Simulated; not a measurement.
ZnSnO3

Space group R-3. The cell comes from a database of computed structures, not from a measurement.

Input

```
crystal:
  lattice:
    - [-2.6895127875, 4.6583727955, 0.0]
    - [-5.379025575, 0.0, 0.0]
    - [-2.6895127875, 1.5527909318, 4.7649044127]
  atoms:
    - { symbol: Zn, position: [0.634538, 0.634538, 0.096386] }
    - { symbol: Zn, position: [0.365462, 0.365462, 0.903614] }
    - { symbol: Sn, position: [0.850038, 0.850038, 0.449886] }
    - { symbol: Sn, position: [0.149962, 0.149962, 0.550114] }
    - { symbol: O, position: [0.240154, 0.950013, 0.255595] }
    - { symbol: O, position: [0.554238, 0.240154, 0.255595] }
    - { symbol: O, position: [0.950013, 0.554238, 0.255595] }
    - { symbol: O, position: [0.759846, 0.049987, 0.744405] }
    - { symbol: O, position: [0.049987, 0.445762, 0.744405] }
    - { symbol: O, position: [0.445762, 0.759846, 0.744405] }
basis:
  ecutwfc: 420
  fft_grid_basis: typed
kpoints:
  mp_grid: { grid: [9, 9, 8] }
hamiltonian:
  xc: pbe
  pseudopotentials: { kind: paw }
scf:
  occupations: { method: gaussian, width: 0.05 }
output:
  forces: true
  stress: true
  eigenvalues: true
  bader: true
  write_density: true
  volumetric_format: npy
  elf: true
```

Run with:

```sh
dft run input.yaml --threads 1 --pin off --max-ram 3072MiB --backend cpu --events-out ev --progress --plain --runs-dir out
```

The picture shows the conventional cell (a = 5.38 Å, b = 5.38 Å, c = 14.29 Å, α = 90.00°, β = 90.00°, γ = 120.00°).

These are results of DFT PBE, scalar-relativistic, plane waves, PAW, not measurements.

> Predict the deformation density (crystal less neutral atoms): where will charge gather?

O–Zn (2.06 Å): Δρ is +0.03 e/Å³ at the midpoint (close to a masked core, so read it with care).
- O–Sn (2.07 Å): Δρ is +0.04 e/Å³ at the midpoint (close to a masked core, so read it with care).
- Sn–Zn (3.08 Å): Δρ is −0.05 e/Å³ at the midpoint.
- Sn–Sn (3.14 Å): Δρ is −0.03 e/Å³ at the midpoint.
- Over the whole cell, outside the masked cores, the largest gain lies at the edge of the masked core of O, and the largest loss lies at the edge of the masked core of Sn.
- The rearranged charge, half the integral of |Δρ|, is about 0.30 e an atom.
- Bader charges: Zn +1.31, Sn +2.36 and O −1.23 e.

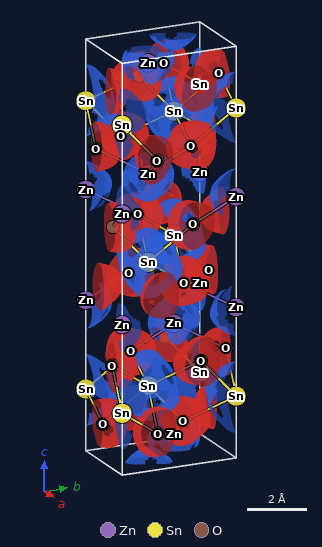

Computed deformation density: red surfaces at +0.08 and blue ones at −0.08 e/Å³, in the conventional cell seen slightly off an axis (the regions close to the nuclei are left out).

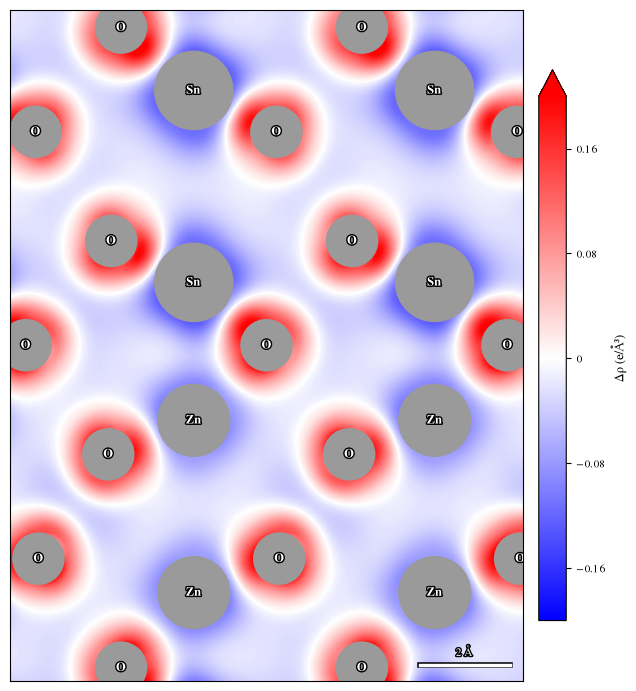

Computed deformation density: a map on the (100) plane of the conventional cell, with grey discs over the atomic cores.

Cores are masked to 0.8 Å (Zn), 0.9 Å (Sn) and 0.6 Å (O).

The plotted fields are those of the smooth pseudo-waves, so they aren't physical inside the PAW spheres.

The run took 3.3 min on 1 thread of Arm Neoverse V2 (shared host), peak memory 1.4 GiB.
